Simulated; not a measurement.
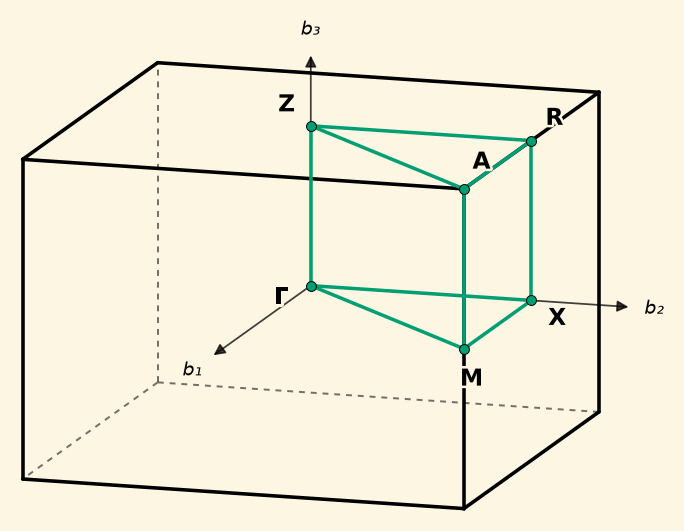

Crystal: AlGaN2, the input geometry of an electronic-structure calculation (not necessarily at equilibrium). The first Brillouin zone and its special points. Symmetry computed with spglib at a tolerance of 0.002 Å; standard conventional cell.

Space group P-4m2, No. 115; a = 3.141 Å, b = 3.141 Å, c = 4.424 Å, α = 90.00°, β = 90.00°, γ = 90.00°.

Labels and path follow the convention of Hinuma et al. (2017), as computed by seekpath; the arrows show the directions of the reciprocal primitive vectors b₁, b₂, b₃, in which coordinates are given; lengths include the factor 2π.

Q: List the special points with their coordinates and distances from Γ.

A:
```
point   k₁   k₂   k₃  length of k (1/Å)
    Γ    0    0    0              0.000
    Z    0    0  1/2              0.710
    M  1/2  1/2    0              1.415
    A  1/2  1/2  1/2              1.583
    R    0  1/2  1/2              1.227
    X    0  1/2    0              1.000
```

Q: What is the zone's volume?

A: (2π)³ over the primitive cell's volume of 43.64 Å³: 5.68 Å⁻³.

The PBE single point behind this (4 atoms in its input) took 2.1 s on one thread (processor not recorded). Command: `dft run input.yaml --threads 1 --pin off --max-ram 1228MiB --backend cpu --events-out ev --progress --plain --runs-dir out`. The program was a development build.
